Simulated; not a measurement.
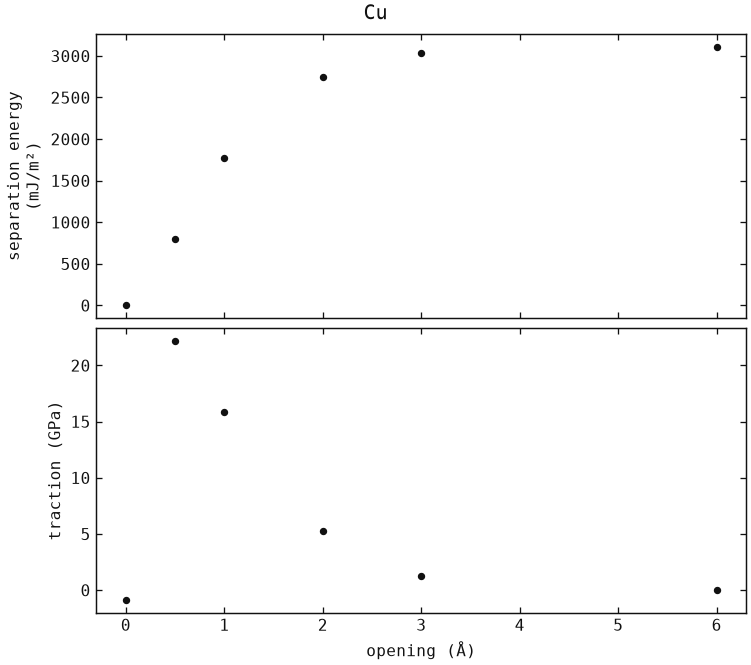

Plotted: separation energy and traction against opening for Cu, space group P6_3/mmc (No. 194).

Cell as given: a = 2.531 Å, b = 2.531 Å, c = 12.390 Å, α = 90.00°, β = 90.00°, γ = 60.00°; 6 atoms.

Method: rigid opening of a crystal across a plane by lengthening cell vector c along the normal, one cut a cell, unrelaxed, by plane-wave density functional theory with PAW datasets, free energies less that of the undisturbed cell; scalar-relativistic. Level: r2SCAN, no spin polarisation.

wave cutoff 500 eV; k mesh 27×27×5; occupations Gaussian; smearing width 0.15 eV; k shift (0, 0, 0) (mesh steps); start relaxed; height of the cut 0 (fraction of cell vector c).

Give the values behind the plot as a table.

| opening (Å) | separation energy (mJ/m²) | traction (GPa) |
| --- | --- | --- |
| 0.0 | 0.0 | −0.86 |
| 0.5 | 793.1 | 22.17 |
| 1.0 | 1766.4 | 15.85 |
| 2.0 | 2740.9 | 5.23 |
| 3.0 | 3029.2 | 1.28 |
| 6.0 | 3111.3 | 0.01 |

Cost: 6 of the runs behind this (r2SCAN single point; inputs of 6 atoms) needed 55 s to 2.8 min of wall time each (median 2.2 min), on 2 threads of Arm Neoverse V1. The hosts were shared, so the times are rough. The program was a development build.
